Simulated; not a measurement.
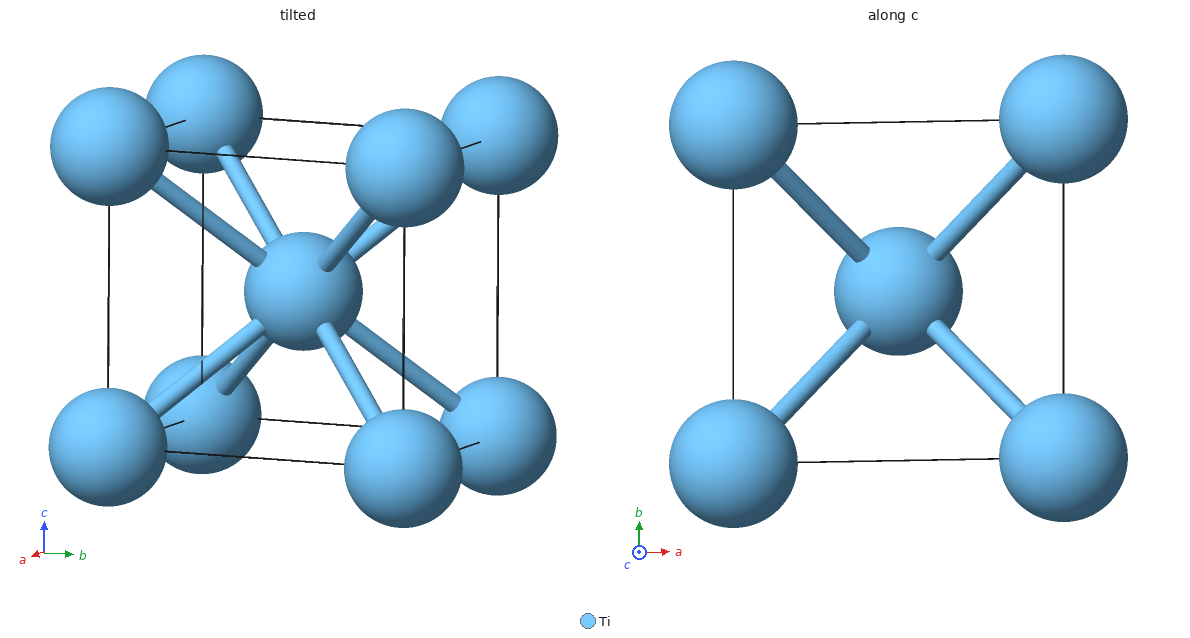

Structure drawing (ball-and-stick), viewed slightly off an axis and along the c axis. The parallelepiped is the drawn cell (a repeat of the simulation cell).

Ti, a = 3.26 Å, b = 3.35 Å, c = 3.23 Å, α = 91.87°, β = 90.94°, γ = 88.94°.

The numbers come from DFT PBEsol, scalar-relativistic, plane waves, PAW, using an energy cutoff of 420 eV, k-points about 0.17 Å⁻¹ apart, Gaussian smearing of 0.1 eV, no spin polarisation.

**Is the electronic structure metallic or gapped?**

A metal: bands cross the Fermi level.

**Is the cell compressed or stretched against its equilibrium volume?**

The computed pressure is -6.5 GPa (stretched: it would shrink).

Origin of the cell: a measured structure from the Crystallography Open Database. The cell was then strained or its atoms displaced on purpose. It was run through an electronic-structure code as a DFT input.

At this level of theory the cell isn't at rest (stretched, at -7 GPa), so its distances can differ from those at equilibrium, the more so the softer the solid.

The PBEsol single point behind this took 64 s of wall time on one thread (processor not recorded). The command was `dft run input.yaml --threads 1 --pin off --max-ram 1331MiB --backend cpu --events-out ev --progress --plain --runs-dir out`. The program was a development build.
